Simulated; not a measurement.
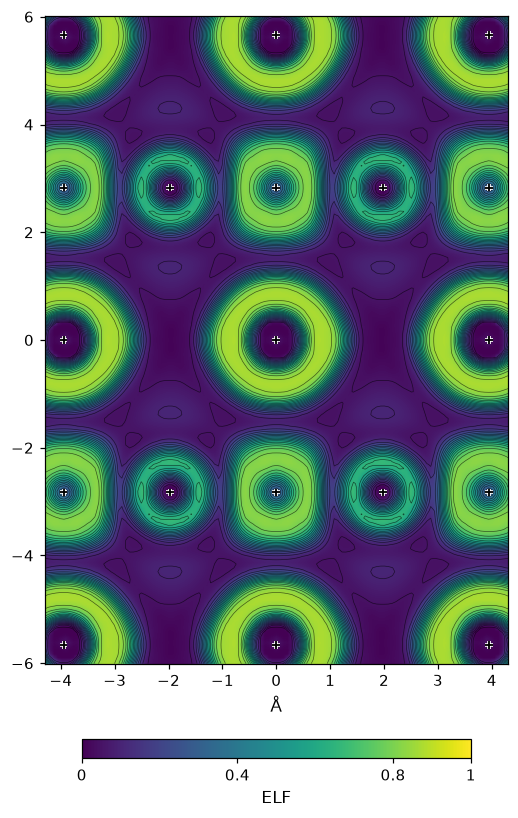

The ELF on a plane through atoms (crosses mark nuclei in the plane).

These are results of DFT PBEsol, scalar-relativistic, plane waves, PAW, not measurements.

Candidates:
A. BaTiO₃, a = 3.95 Å, b = 5.66 Å, c = 5.68 Å, α = 90.00°, β = 90.00°, γ = 90.00°. Space group Amm2; a cell that goes back to a database of computed crystals (as listed there, or changed since), not necessarily the ambient phase; computed without spin polarisation.
B. CdTe, a = 6.49 Å, b = 6.49 Å, c = 6.49 Å, α = 90.00°, β = 90.00°, γ = 90.00°. Space group F-43m; a cell that goes back to a database of computed crystals (as listed there, or changed since), not necessarily the ambient phase.
C. Zn₁₇GaO₁₈ (cell charge +1, with a compensating background) (cell with a defect), a = 7.65 Å, b = 7.65 Å, c = 7.65 Å, α = 78.63°, β = 78.63°, γ = 78.63°. 

Question: Which candidate gave the map?

Answer: Candidate A: BaTiO₃ on the (001) plane of the conventional cell, which holds Ba, Ti and O. Ti–O (1.98 Å): the ELF peaks at about 0.85 in the valence shell of O, 0.6 Å from its nucleus, and is about 0.20 at the midpoint (no localised pair shows between them).

Wall-clock times: PBEsol cell relaxation (2 runs, 2 to 5 atoms), 3.9 to 19 s each; PBEsol relaxation (36 atoms), 18 s. They ran on 8 threads of Arm Neoverse V1. Each time covers all that its run computed. The hosts were shared, so the times are rough. The program was a development build.
